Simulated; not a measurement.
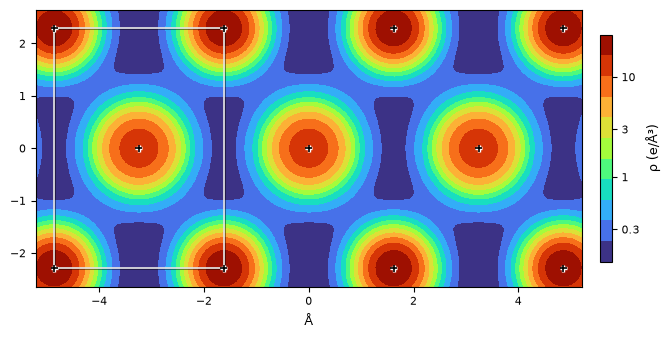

The valence pseudo-density on a plane through atoms (crosses mark nuclei in the plane).

The calculation used DFT, PBEsol, PAW with the program's default frozen-core files, scalar-relativistic; relaxation of cell and atoms.

Candidates:
A. CuI, a = 3.75 Å, b = 3.75 Å, c = 5.51 Å, α = 90.00°, β = 90.00°, γ = 90.00°. Space group P4/nmm; computed pressure about 15 GPa in this cell; computed without spin polarisation.
B. LaTe, a = 6.36 Å, b = 6.36 Å, c = 6.36 Å, α = 90.00°, β = 90.00°, γ = 90.00°. Space group Fm-3m; computed without spin polarisation.
C. CdAu, a = 3.24 Å, b = 3.24 Å, c = 3.24 Å, α = 90.00°, β = 90.00°, γ = 90.00°. Space group Pm-3m; computed pressure about 10 GPa in this cell; computed without spin polarisation.

Which system is this?

Candidate C: CdAu on the (011) plane of the conventional cell, which holds Cd and Au. Cd–Au (2.81 Å): ρ is about 0.29 e/Å³ halfway.

Cost: 3 timed runs behind this (PBEsol relaxation; inputs of 2 to 4 atoms) took 19 to 53 s of wall time each, on one thread of Intel Xeon Platinum 8488C (Sapphire Rapids). The hosts were shared, and the program was a development build.
